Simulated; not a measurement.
**Geometry relaxation of Si₃N₄ (part 2 of 2)**

Si₃N₄ (Fd-3m, 14 atoms in the cell); DFT PBEsol, scalar-relativistic, plane waves, PAW, no spin polarisation; cutoff 420 eV, 6×6×6 k-mesh, Gaussian smearing of 0.02 eV. The structure derives from a Materials Project entry.

Geometry of the input (Å; fractional positions):
```
0.0000  3.8937  3.8937
3.8937  0.0000  3.8937
3.8937  3.8937  0.0000
Si 0.1250  0.1250  0.6250
Si 0.1250  0.6250  0.1250
Si 0.6250  0.1250  0.1250
Si 0.1250  0.1250  0.1250
Si 0.7500  0.7500  0.7500
Si 0.5000  0.5000  0.5000
N  0.3676  0.3676  0.3676
N  0.3527  0.8824  0.8824
N  0.8824  0.8824  0.3527
N  0.8824  0.3527  0.8824
N  0.3676  0.3676  0.8973
N  0.3676  0.8973  0.3676
N  0.8824  0.8824  0.8824
N  0.8973  0.3676  0.3676
```

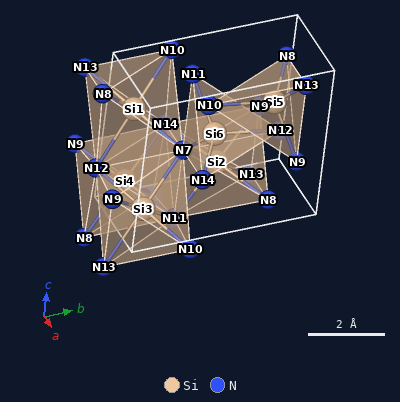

Figure 1. The geometry at step 4 of the log (polyhedral view of the cell of the calculation, seen slightly off an axis; polyhedra are completed across the faces of the cell; atoms are numbered from 1 in the order of the input).

The program's output, continued
```
SCF iter   1: F=—  HF=-6772.715432 eV  |F-HF|=—  |Δ(HF+E_count)|=         —  Δρ=1.65e-4  dr2=4.83e-5  ethr=7.29e-8  ⟨swp⟩=1.8  Hψ=2259  notcnv=0
preconditioner: auto → Resta (q_TF=auto, 2.470 Å⁻¹)  ε∞=4.4  [insulator: Δε(μ)=3.289 eV  Ē_g=14.968 eV  σ=0.020 eV  W_gap=1.00  n_scr=26 (ndim 8)  ℏωp=27.6 eV  f_vac=0.000  D(μ)=0.00/eV (n_scr^D=0)  ε∞_Penn≈4.4]
SCF iter   2: F=—  HF=-6772.715402 eV  |F-HF|=—  |Δ(HF+E_count)|=   3.07e-5  Δρ=6.43e-5  dr2=6.06e-6  ethr=7.29e-8  ⟨swp⟩=2.4  Hψ=1129  notcnv=0
SCF iter   3: F=—  HF=-6772.715396 eV  |F-HF|=—  |Δ(HF+E_count)|=   5.74e-6  Δρ=1.05e-5  dr2=8.58e-8  ethr=9.47e-9  ⟨swp⟩=2.0  Hψ=1053  notcnv=0
SCF iter   4: F=—  HF=-6772.715396 eV  |F-HF|=—  |Δ(HF+E_count)|=   1.27e-8  Δρ=4.27e-6  dr2=1.59e-8  ethr=1.34e-10  ⟨swp⟩=3.0  Hψ=1274  notcnv=0
SCF iter   5: F=—  HF=-6772.715396 eV  |F-HF|=—  |Δ(HF+E_count)|=  4.44e-10  Δρ=5.48e-7  dr2=2.64e-10  ethr=2.49e-11  ⟨swp⟩=2.0  Hψ=1195  notcnv=0
SCF iter   6: F=-6772.715396 eV  HF=-6772.715396 eV  |F-HF|=2.73e-12  |Δ(HF+E_count)|=  1.11e-10  Δρ=7.62e-8  dr2=3.92e-12  ethr=1.00e-12  ⟨swp⟩=9.1  Hψ=3701  notcnv=0
SCF 7 converged in 6 iterations: F = -6772.715396 eV  dr2 = 3.92e-12
relax step   7: F+E_penalty+E_count = -6772.71539600 eV  Δ(F+E_penalty+E_count) = -1.275e-4 eV  max|allowed force component| = 1.753e-4 eV/Å  Δτ_max = 0.0000 Å  P = -0.041 GPa  Ω = 116.099 Å³  energy of the carried Pulay correction = +1.143e-4 eV  (6 SCF iters, accepted)
iter 1 solved again at ethr=1.99e-7 eV; its pass at ethr=3.10e-3 eV (dr2=1.27e-4 eV) is discarded
SCF iter   1: F=—  HF=-6772.715416 eV  |F-HF|=—  |Δ(HF+E_count)|=         —  Δρ=8.72e-7  dr2=5.66e-10  ethr=1.99e-7  ⟨swp⟩=4.5  Hψ=6351  notcnv=0
eigensolver tolerance schedule: the retry pair's looser diagonalisation over-reported the residual by 225165.07 of it (diagonalisation noise at an unbounded share of the residual, at the tolerance the schedule requests for it); recorded, not acted on — ethr = c·dr2/N_el stays at c = 1.0e-1
preconditioner: auto → Resta (q_TF=auto, 2.470 Å⁻¹)  ε∞=4.4  [insulator: Δε(μ)=3.288 eV  Ē_g=14.967 eV  σ=0.020 eV  W_gap=1.00  n_scr=26 (ndim 8)  ℏωp=27.6 eV  f_vac=0.000  D(μ)=0.00/eV (n_scr^D=0)  ε∞_Penn≈4.4]
SCF iter   2: F=—  HF=-6772.715396 eV  |F-HF|=—  |Δ(HF+E_count)|=   1.96e-5  Δρ=4.88e-7  dr2=1.86e-10  ethr=1.00e-12  ⟨swp⟩=3.5  Hψ=1780  notcnv=0
SCF iter   3: F=-6772.715396 eV  HF=-6772.715396 eV  |F-HF|=3.46e-11  |Δ(HF+E_count)|=  2.82e-11  Δρ=3.10e-7  dr2=6.81e-11  ethr=1.00e-12  ⟨swp⟩=8.6  Hψ=3509  notcnv=0
SCF 8 converged in 3 iterations: F = -6772.715396 eV  dr2 = 6.81e-11
relax step   8: F+E_penalty+E_count = -6772.71539600 eV  Δ(F+E_penalty+E_count) = +2.365e-11 eV  max|allowed force component| = 1.771e-4 eV/Å  Δτ_max = 0.0000 Å  P = -0.042 GPa  Ω = 116.099 Å³  stress off target by 4.16e-2 GPa  SCF on the basis re-selected at this cell (its energy is not comparable with the rows above)  (3 SCF iters)
basis re-selected at this cell: Δ(F+E_penalty+E_count) = +2.365e-11 eV, ΔP = -0.001 GPa vs the last step (what re-selecting the basis moved, of the pressure what is left beyond the Pulay correction that the steps carried, after the strain that the cell walked since its last selection, with what the two solves' SCF thresholds leave and, on support functions, any second-order correction that the steps lacked; it is no measure of the basis error at this ecutwfc). This SCF's stress stands 4.16e-2 GPa from its target on what of the cell is left free (relax.cell.stress_tol is 5.00e-2 GPa) and its largest allowed force component is 1.77e-4 eV/Å (relax.f_tol is 5.00e-3 eV/Å): within both
SCF converged after 3 iterations
Free energy (F): -6772.715396 eV
Harris-Foulkes:  -6772.715396 eV  (|F-HF|=3.46e-11)
Internal energy: -6772.715396 eV  (E = F + TS)
E sigma→0 (E₀):  -6772.715396 eV
Fermi energy:    12.800914 eV
--- Per-component energies (eV) ---
  E_band       = 277.615430
  E_kinetic    = 1362.503848
  E_local      = -1462.649514  (includes V_loc(G=0)·N_el)
  E_nonlocal   = 504.768953
  E_hartree    = 482.413924
  E_xc         = -825.963180
  E_vxc        = -918.690971  (∫ρ·V_xc dr)
  E_paw        = -3977.493561  (= ΣΔE_a)
  E_vpaw       = -173.145724  (= ΣTr[D̂ρ^β])
  E_aug_tail   = 0.000846  (compensation charges beyond the density's cutoff)
  E_ewald      = -2856.710866
  E_core_change = 0.414155  (= ΣΔE_core)
  E_smearing   = -0.000000  (= −TS)
  E_closure    = 0.000000  (closes the sum)
  Σ components = -6772.715396   (vs F -6772.715396, Δ=0.00e0)
--- Forces (eV/Å), atoms counted from 1 ---
  atom   1  Si    -0.00000000     0.00000000     0.00000000
  atom   2  Si    -0.00000000     0.00000000     0.00000000
  atom   3  Si    -0.00000000     0.00000000    -0.00000000
  atom   4  Si    -0.00000000     0.00000000    -0.00000000
  atom   5  Si     0.00000000    -0.00000000    -0.00000000
  atom   6  Si    -0.00000000    -0.00000000     0.00000000
  atom   7  N      0.00017706     0.00017706     0.00017706
  atom   8  N     -0.00017706     0.00017706     0.00017706
  atom   9  N      0.00017706     0.00017706    -0.00017706
  atom  10  N      0.00017706    -0.00017706     0.00017706
  atom  11  N     -0.00017706    -0.00017706     0.00017706
  atom  12  N     -0.00017706     0.00017706    -0.00017706
  atom  13  N     -0.00017706    -0.00017706    -0.00017706
  atom  14  N      0.00017706    -0.00017706    -0.00017706
  max |Σ_I F_I| component: 5.37e-17 eV/Å
--- Stress (GPa, compression-positive) ---
       -0.041603      -0.000000      -0.000000
       -0.000000      -0.041603      -0.000000
       -0.000000      -0.000000      -0.041603
  P = ⅓ Tr σ = -0.0416 GPa (-0.416 kbar)
--- Band table (eV; the first three rows and the last of 16) ---
  k-point 0: bands = ["-7.7852", "-4.4085", "-3.4629", "-3.4629", "-3.4629", "-2.4606", "-2.4606", "-2.4606", "0.5430", "1.5962", "2.1249", "2.1249", "2.1249", "3.7823", "3.7823", "6.9181", "6.9181", "6.9181", "8.7699", "8.7699", "8.7699", "9.2548", "9.2548", "9.2548", "10.3416", "10.3416", "10.9792", "10.9792", "10.9792", "11.1208", "11.1208", "11.1208", "14.4449", "14.4449", "14.4449", "16.0421", "17.2795", "18.0660", "18.4669", "18.4669", "18.9521", "18.9521", "18.9521", "20.7438", "20.7438", "20.7438"]
  k-point 1: bands = ["-7.6348", "-4.5973", "-3.7995", "-3.4366", "-3.4366", "-2.5740", "-2.5706", "-2.5706", "0.9192", "1.9016", "2.3308", "2.3308", "2.7390", "4.0511", "4.0511", "6.4159", "6.8429", "6.8429", "8.3634", "8.3634", "8.6909", "8.8559", "9.1537", "9.1537", "10.0784", "10.0784", "10.3803", "10.7407", "10.7407", "10.8357", "11.0754", "11.0754", "14.8426", "14.9537", "14.9537", "16.5517", "17.6599", "18.5168", "18.9307", "18.9307", "19.2560", "19.3854", "19.3854", "20.2506", "20.9980", "20.9980"]
  k-point 2: bands = ["-7.2074", "-5.3546", "-3.9782", "-3.3482", "-3.3482", "-2.8623", "-2.8174", "-2.8174", "1.6665", "2.6115", "2.8966", "2.8966", "4.1383", "4.4863", "4.4863", "5.6122", "6.6039", "6.6039", "7.4202", "7.9845", "7.9845", "8.6548", "8.6548", "8.7336", "9.0730", "9.3628", "9.3628", "10.5087", "10.6196", "10.6196", "10.9331", "10.9331", "15.5577", "15.9924", "15.9924", "17.7083", "17.9263", "18.8378", "18.8378", "19.1815", "19.9222", "20.3208", "20.5243", "20.5243", "21.2644", "21.2644"]
  k-point 15: bands = ["-6.0450", "-6.0450", "-4.7037", "-4.7037", "-3.1737", "-3.1737", "-2.4300", "-2.4300", "3.2818", "3.2818", "3.9977", "3.9977", "4.9210", "4.9210", "5.5651", "5.5651", "5.8571", "5.8571", "6.7547", "6.7547", "7.3922", "7.3922", "7.7159", "7.7159", "9.0122", "9.0122", "9.3756", "9.3756", "9.9227", "9.9227", "10.5195", "10.5195", "17.7613", "17.7613", "18.1840", "18.1840", "19.1448", "19.1448", "20.0203", "20.0203", "20.8337", "20.8337", "20.9363", "20.9363", "21.9428", "21.9428"]
--- Relaxed structure (6 steps of the walk, 5 accepted, 2 SCFs on fresh bases) ---
  F+E_penalty+E_count = -6772.71539600 eV   max|allowed force component| = 1.771e-4 eV/Å   (the final SCF, on the basis selected at the relaxed cell)
  cell:  # Å, volume = 116.0991 Å³
    - [-2.0381488131582366e-34, 3.871979055392441, 3.871979055392441]
    - [3.871979055392441, -1.9744566627470413e-34, 3.871979055392441]
    - [3.871979055392441, 3.871979055392441, -1.2101508578127033e-34]
  atoms:
    - { symbol: Si, position: [0.12499999999999999, 0.12499999999999999, 0.6249999999999999] }
    - { symbol: Si, position: [0.125, 0.6249999999999999, 0.125] }
    - { symbol: Si, position: [0.6249999999999999, 0.125, 0.125] }
    - { symbol: Si, position: [0.12499999999999999, 0.12499999999999999, 0.12499999999999999] }
    - { symbol: Si, position: [0.7499999999999999, 0.7499999999999999, 0.7499999999999999] }
    - { symbol: Si, position: [0.49999999999999994, 0.49999999999999994, 0.49999999999999994] }
    - { symbol: N, position: [0.36754963479254055, 0.36754963479254055, 0.36754963479254055] }
    - { symbol: N, position: [0.35264890437762186, 0.8824503652074592, 0.8824503652074592] }
    - { symbol: N, position: [0.8824503652074592, 0.8824503652074592, 0.35264890437762186] }
    - { symbol: N, position: [0.8824503652074592, 0.35264890437762186, 0.8824503652074592] }
    - { symbol: N, position: [0.36754963479254055, 0.36754963479254055, 0.8973510956223779] }
    - { symbol: N, position: [0.36754963479254055, 0.8973510956223779, 0.36754963479254055] }
    - { symbol: N, position: [0.8824503652074592, 0.8824503652074592, 0.8824503652074592] }
    - { symbol: N, position: [0.8973510956223779, 0.36754963479254055, 0.36754963479254055] }
```

Trajectory as extended XYZ (Å, eV, eV/Å), 8 frames, from step=1 to step=8
```
14
Lattice="0.0000 3.8937 3.8937 3.8937 0.0000 3.8937 3.8937 3.8937 0.0000" Properties=species:S:1:pos:R:3:forces:R:3 step=1 energy=-6772.68328 pressure_GPa=-5.09
Si    2.9203    2.9203    0.9734    0.0000   0.0000   0.0000
Si    2.9203    0.9734    2.9203    0.0000   0.0000   0.0000
Si    0.9734    2.9203    2.9203    0.0000   0.0000   0.0000
Si    0.9734    0.9734    0.9734    0.0000   0.0000   0.0000
Si    5.8406    5.8406    5.8406    0.0000   0.0000   0.0000
Si    3.8937    3.8937    3.8937    0.0000   0.0000   0.0000
N     2.8624    2.8624    2.8624   -0.0384  -0.0384  -0.0384
N     6.8719    4.8092    4.8092    0.0384  -0.0384  -0.0384
N     4.8092    4.8092    6.8719   -0.0384  -0.0384   0.0384
N     4.8092    6.8719    4.8092   -0.0384   0.0384  -0.0384
N     4.9251    4.9251    2.8624    0.0384   0.0384  -0.0384
N     4.9251    2.8624    4.9251    0.0384  -0.0384   0.0384
N     6.8719    6.8719    6.8719    0.0384   0.0384   0.0384
N     2.8624    4.9251    4.9251   -0.0384   0.0384   0.0384
14
Lattice="0.0000 3.8833 3.8833 3.8833 0.0000 3.8833 3.8833 3.8833 0.0000" Properties=species:S:1:pos:R:3:forces:R:3 step=2 energy=-6772.71030 pressure_GPa=-2.65
Si    2.9124    2.9124    0.9708    0.0000   0.0000   0.0000
Si    2.9124    0.9708    2.9124    0.0000   0.0000   0.0000
Si    0.9708    2.9124    2.9124    0.0000   0.0000   0.0000
Si    0.9708    0.9708    0.9708    0.0000   0.0000   0.0000
Si    5.8249    5.8249    5.8249    0.0000   0.0000   0.0000
Si    3.8833    3.8833    3.8833    0.0000   0.0000   0.0000
N     2.8545    2.8545    2.8545   -0.0160  -0.0160  -0.0160
N     6.8536    4.7962    4.7962    0.0160  -0.0160  -0.0160
N     4.7962    4.7962    6.8536   -0.0160  -0.0160   0.0160
N     4.7962    6.8536    4.7962   -0.0160   0.0160  -0.0160
N     4.9120    4.9120    2.8545    0.0160   0.0160  -0.0160
N     4.9120    2.8545    4.9120    0.0160  -0.0160   0.0160
N     6.8536    6.8536    6.8536    0.0160   0.0160   0.0160
N     2.8545    4.9120    4.9120   -0.0160   0.0160   0.0160
14
Lattice="0.0000 3.8720 3.8720 3.8720 0.0000 3.8720 3.8720 3.8720 0.0000" Properties=species:S:1:pos:R:3:forces:R:3 step=3 energy=-6772.72282 pressure_GPa=0.07
Si    2.9040    2.9040    0.9680    0.0000   0.0000   0.0000
Si    2.9040    0.9680    2.9040    0.0000   0.0000   0.0000
Si    0.9680    2.9040    2.9040    0.0000   0.0000   0.0000
Si    0.9680    0.9680    0.9680    0.0000   0.0000   0.0000
Si    5.8080    5.8080    5.8080    0.0000   0.0000   0.0000
Si    3.8720    3.8720    3.8720    0.0000   0.0000   0.0000
N     2.8463    2.8463    2.8463    0.0005   0.0005   0.0005
N     6.8337    4.7823    4.7823   -0.0005   0.0005   0.0005
N     4.7823    4.7823    6.8337    0.0005   0.0005  -0.0005
N     4.7823    6.8337    4.7823    0.0005  -0.0005   0.0005
N     4.8977    4.8977    2.8463   -0.0005  -0.0005   0.0005
N     4.8977    2.8463    4.8977   -0.0005   0.0005  -0.0005
N     6.8337    6.8337    6.8337   -0.0005  -0.0005  -0.0005
N     2.8463    4.8977    4.8977    0.0005  -0.0005  -0.0005
14
Lattice="0.0000 3.8723 3.8723 3.8723 0.0000 3.8723 3.8723 3.8723 0.0000" Properties=species:S:1:pos:R:3:forces:R:3 step=4 energy=-6772.72273 pressure_GPa=-0.00
Si    2.9042    2.9042    0.9681    0.0000   0.0000   0.0000
Si    2.9042    0.9681    2.9042    0.0000   0.0000   0.0000
Si    0.9681    2.9042    2.9042    0.0000   0.0000   0.0000
Si    0.9681    0.9681    0.9681    0.0000   0.0000   0.0000
Si    5.8084    5.8084    5.8084    0.0000   0.0000   0.0000
Si    3.8723    3.8723    3.8723    0.0000   0.0000   0.0000
N     2.8465    2.8465    2.8465    0.0001   0.0001   0.0001
N     6.8342    4.7826    4.7826   -0.0001   0.0001   0.0001
N     4.7826    4.7826    6.8342    0.0001   0.0001  -0.0001
N     4.7826    6.8342    4.7826    0.0001  -0.0001   0.0001
N     4.8981    4.8981    2.8465   -0.0001  -0.0001   0.0001
N     4.8981    2.8465    4.8981   -0.0001   0.0001  -0.0001
N     6.8342    6.8342    6.8342   -0.0001  -0.0001  -0.0001
N     2.8465    4.8981    4.8981    0.0001  -0.0001  -0.0001
14
Lattice="0.0000 3.8723 3.8723 3.8723 0.0000 3.8723 3.8723 3.8723 0.0000" Properties=species:S:1:pos:R:3:forces:R:3 step=5 energy=-6772.71527 pressure_GPa=-0.11
Si    2.9042    2.9042    0.9681    0.0000   0.0000   0.0000
Si    2.9042    0.9681    2.9042    0.0000   0.0000   0.0000
Si    0.9681    2.9042    2.9042    0.0000   0.0000   0.0000
Si    0.9681    0.9681    0.9681    0.0000   0.0000   0.0000
Si    5.8084    5.8084    5.8084    0.0000   0.0000   0.0000
Si    3.8723    3.8723    3.8723    0.0000   0.0000   0.0000
N     2.8465    2.8465    2.8465    0.0002   0.0002   0.0002
N     6.8342    4.7826    4.7826   -0.0002   0.0002   0.0002
N     4.7826    4.7826    6.8342    0.0002   0.0002  -0.0002
N     4.7826    6.8342    4.7826    0.0002  -0.0002   0.0002
N     4.8981    4.8981    2.8465   -0.0002  -0.0002   0.0002
N     4.8981    2.8465    4.8981   -0.0002   0.0002  -0.0002
N     6.8342    6.8342    6.8342   -0.0002  -0.0002  -0.0002
N     2.8465    4.8981    4.8981    0.0002  -0.0002  -0.0002
14
Lattice="0.0000 3.8717 3.8717 3.8717 0.0000 3.8717 3.8717 3.8717 0.0000" Properties=species:S:1:pos:R:3:forces:R:3 step=6 energy=-6772.71543 pressure_GPa=0.00 accepted=F
Si    2.9038    2.9038    0.9679    0.0000   0.0000   0.0000
Si    2.9038    0.9679    2.9038    0.0000   0.0000   0.0000
Si    0.9679    2.9038    2.9038    0.0000   0.0000   0.0000
Si    0.9679    0.9679    0.9679    0.0000   0.0000   0.0000
Si    5.8076    5.8076    5.8076    0.0000   0.0000   0.0000
Si    3.8717    3.8717    3.8717    0.0000   0.0000   0.0000
N     2.8464    2.8464    2.8464   -0.0160  -0.0160  -0.0160
N     6.8328    4.7823    4.7823    0.0160  -0.0160  -0.0160
N     4.7823    4.7823    6.8328   -0.0160  -0.0160   0.0160
N     4.7823    6.8328    4.7823   -0.0160   0.0160  -0.0160
N     4.8970    4.8970    2.8464    0.0160   0.0160  -0.0160
N     4.8970    2.8464    4.8970    0.0160  -0.0160   0.0160
N     6.8328    6.8328    6.8328    0.0160   0.0160   0.0160
N     2.8464    4.8970    4.8970   -0.0160   0.0160   0.0160
14
Lattice="0.0000 3.8720 3.8720 3.8720 0.0000 3.8720 3.8720 3.8720 0.0000" Properties=species:S:1:pos:R:3:forces:R:3 step=7 energy=-6772.71540 pressure_GPa=-0.04
Si    2.9040    2.9040    0.9680    0.0000   0.0000   0.0000
Si    2.9040    0.9680    2.9040    0.0000   0.0000   0.0000
Si    0.9680    2.9040    2.9040    0.0000   0.0000   0.0000
Si    0.9680    0.9680    0.9680    0.0000   0.0000   0.0000
Si    5.8080    5.8080    5.8080    0.0000   0.0000   0.0000
Si    3.8720    3.8720    3.8720    0.0000   0.0000   0.0000
N     2.8463    2.8463    2.8463    0.0002   0.0002   0.0002
N     6.8337    4.7823    4.7823   -0.0002   0.0002   0.0002
N     4.7823    4.7823    6.8337    0.0002   0.0002  -0.0002
N     4.7823    6.8337    4.7823    0.0002  -0.0002   0.0002
N     4.8977    4.8977    2.8463   -0.0002  -0.0002   0.0002
N     4.8977    2.8463    4.8977   -0.0002   0.0002  -0.0002
N     6.8337    6.8337    6.8337   -0.0002  -0.0002  -0.0002
N     2.8463    4.8977    4.8977    0.0002  -0.0002  -0.0002
14
Lattice="0.0000 3.8720 3.8720 3.8720 0.0000 3.8720 3.8720 3.8720 0.0000" Properties=species:S:1:pos:R:3:forces:R:3 step=8 energy=-6772.71540 pressure_GPa=-0.04
Si    2.9040    2.9040    0.9680    0.0000   0.0000   0.0000
Si    2.9040    0.9680    2.9040    0.0000   0.0000   0.0000
Si    0.9680    2.9040    2.9040    0.0000   0.0000   0.0000
Si    0.9680    0.9680    0.9680    0.0000   0.0000   0.0000
Si    5.8080    5.8080    5.8080    0.0000   0.0000   0.0000
Si    3.8720    3.8720    3.8720    0.0000   0.0000   0.0000
N     2.8463    2.8463    2.8463    0.0002   0.0002   0.0002
N     6.8337    4.7823    4.7823   -0.0002   0.0002   0.0002
N     4.7823    4.7823    6.8337    0.0002   0.0002  -0.0002
N     4.7823    6.8337    4.7823    0.0002  -0.0002   0.0002
N     4.8977    4.8977    2.8463   -0.0002  -0.0002   0.0002
N     4.8977    2.8463    4.8977   -0.0002   0.0002  -0.0002
N     6.8337    6.8337    6.8337   -0.0002  -0.0002  -0.0002
N     2.8463    4.8977    4.8977    0.0002  -0.0002  -0.0002
```

Results in brief

| quantity | value |
| --- | --- |
| outcome | converged |
| space group (tolerance 0.01 Å) | Fd-3m (227) |
| electrons treated | 64 |
| free energy | −6772.7154 eV |
| Fermi energy | 12.801 eV |
| gap on the k-point mesh | 3.29 eV |
| pressure | −0.04 GPa |
| final volume | 116.10 Å³ |
| largest force (length of the vector) at the end | under 0.001 eV/Å |
| final cell | a = 5.476 Å, b = 5.476 Å, c = 5.476 Å, α = 60.00°, β = 60.00°, γ = 60.00° |
| hardware | 4 threads of Arm Neoverse N1, 24 GiB of memory available, shared host |
| wall time | 23 s (CPU time 84 s) |
| peak memory | 0.5 GiB |
